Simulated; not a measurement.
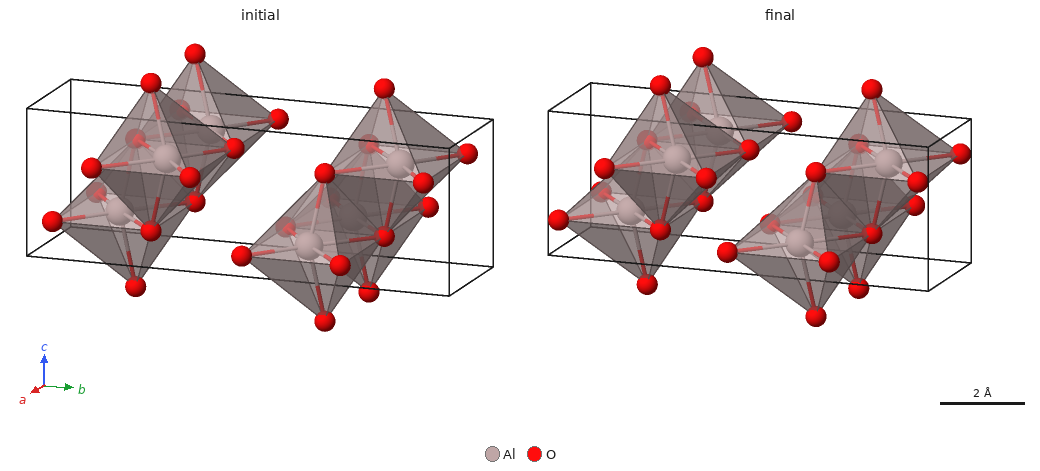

The structure of solid AlO2 (set up in Cmcm) before (left) and after (right) a relaxation, at one scale.

A polyhedral model of the conventional cell (2 times the calculation's cell), seen slightly off an axis. Lengths and directions refer to the drawn axes.

The run lets cell and atoms move.

Level of theory: Kohn-Sham DFT of a periodic cell, LDA, built-in PAW.

Input
```yaml
crystal:
  lattice:
    - [1.488162, -5.402833, 0.0]
    - [1.488162, 5.402833, 0.0]
    - [0.0, 0.0, 3.646612]
  atoms:
    - { symbol: Al, position: [0.668133, 0.331867, 0.75] }
    - { symbol: Al, position: [0.331867, 0.668133, 0.25] }
    - { symbol: O, position: [0.061072, 0.938928, 0.75] }
    - { symbol: O, position: [0.938928, 0.061072, 0.25] }
    - { symbol: O, position: [0.294184, 0.705816, 0.75] }
    - { symbol: O, position: [0.705816, 0.294184, 0.25] }
hamiltonian:
  xc: lda
  pseudopotentials: { kind: paw }
kpoints:
  mp_grid: { grid: [9, 9, 7] }
scf:
  occupations: { method: fermi_dirac, width: 0.05 }
output:
  forces: true
  stress: true
  eigenvalues: true
relax:
  f_tol: 0.01
  max_steps: 40
  cell: { stress_tol: 0.05 }
```

Launched with:
```bash
dft run input.yaml --threads 2 --pin off --max-ram 5632MiB --backend cpu --events-out ev --progress --plain --runs-dir out
```

What changed between the two?

Answer. The largest moves relative to the cell, 0.32 Å, are those of O atoms. Largest moves by element: O 0.32 Å, Al 0.07 Å. The drawn cell changes as follows: a 2.976 → 2.885 Å (−3.1 %), b 10.806 → 9.727 Å (−10.0 %), c 3.647 → 3.559 Å (−2.4 %); the volume changes by −14.8 %. Some distances before and after: Al–O 2.017 → 1.944 Å, Al–O 1.885 → 1.941 Å, Al–O 1.868 → 1.828 Å. Among the angles between lasting bonds that change: O–Al–O 104.3° → 96.0°, Al–O–Al 104.3° → 96.0°, O–Al–O 175.4° → 179.9°. The space group stays Cmcm (No. 63). Over 8 accepted moves (13 points after the start) the energy falls by 1.110 eV per cell of the calculation. The largest force component goes from 0.45 to under 0.0001 eV/Å. The pressure goes from −11.71 to 0.00 GPa. The line search rejected the trial steps at points 3, 6 of the run, counted from 0. The SCF was repeated 3 times at an unchanged geometry on a basis and grid sized afresh for the cell, which shifted the energy by 28.7 meV per cell of the calculation at most. Cost: 87 s on 2 threads of AMD EPYC 7571, with other jobs on the host, peak memory 0.46 GiB.
